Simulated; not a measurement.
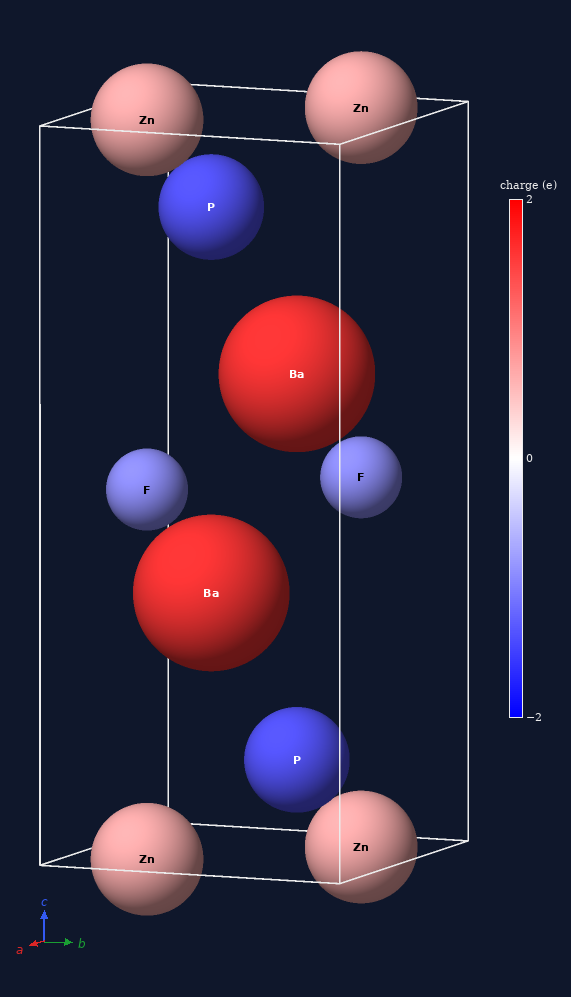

The image is a spheres-only drawing of a crystal, viewed slightly off an axis. One simulation cell is framed, with atoms on its boundary repeated. The atoms of this BaZnPF cell are coloured by their Bader charge.

The numbers come from DFT, PAW plane waves, r2SCAN, using an energy cutoff of 500 eV, a 6×6×3 k-point mesh, cold smearing of 0.011 eV, no spin polarisation.

Q: Give the charges by element.

A: Most positive: Ba; most negative: P. Charges: about Ba +1.6 e; Zn +0.6 e; P -1.3 e; F -0.9 e.

Starting structure: a measured structure from the Crystallography Open Database, scaled to 100.7 % of the listed volume. The final geometry of a relaxation with DFT, PAW plane waves, r2SCAN is shown.

Timing: the run behind this (8 atoms in its input) took 1.9 min (wall time) on 2 threads (processor not recorded). The program was a development build.
